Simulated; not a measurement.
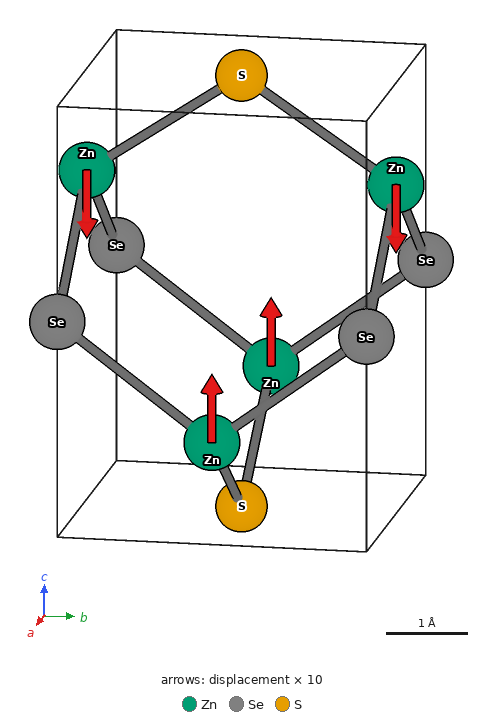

A crystal of Zn2SeS (set up in P-4m2) in its unrelaxed database cell. The red arrows show how the atoms are displaced (without the part that the change of the cell carries along), magnified 10 times. Besides, the cell is strained by +4.8 % along c, +3.4 % along [1 1 0], +3.2 % along [1 −1 0] (volume +11.8 %). A ball-and-stick model of the cell of the calculation, seen slightly off an axis.

Method: DFT PBE, scalar-relativistic, plane waves, PAW. Set-up: plane-wave cutoff 420 eV; k-point mesh 8 × 8 × 6; occupations gaussian; smearing width 0.02 eV; no spin polarisation.

Q: How are the atoms displaced, and what does the calculation give?

A: The Zn atoms are displaced by 0.09 Å relative to the cell. No relaxation follows. It costs 34.0 meV per atom. Pressure: 2.2 GPa before, −3.8 GPa after. The principal stresses (compression positive) are −4.3 GPa along c and −3.6 GPa across it. The largest forces, 0.67 eV/Å, act on 2 Zn atoms of the calculation's cell. The forces point straight back along the displacements (cosine −1.00). The gap on the k-mesh: 1.61 eV before, 1.24 eV after. Some distances before and after: S–Zn 2.352 → 2.491 Å, Se–Zn 2.435 → 2.476 Å. The space group (tolerance 0.01 Å) goes from P-4m2 (No. 115) to C222 (No. 21).

Of two timed runs behind this (PBE single point; inputs of 4 atoms), the shorter needed 11 s of wall time and the longer 20 s, on one thread of Arm Neoverse V1 (where recorded). Launch command of the longer: `dft run input.yaml --threads 1 --pin off --max-ram 2560MiB --backend cpu --events-out ev --progress --plain --runs-dir out`. Some hosts were shared, so the times are rough. The program was a development build.
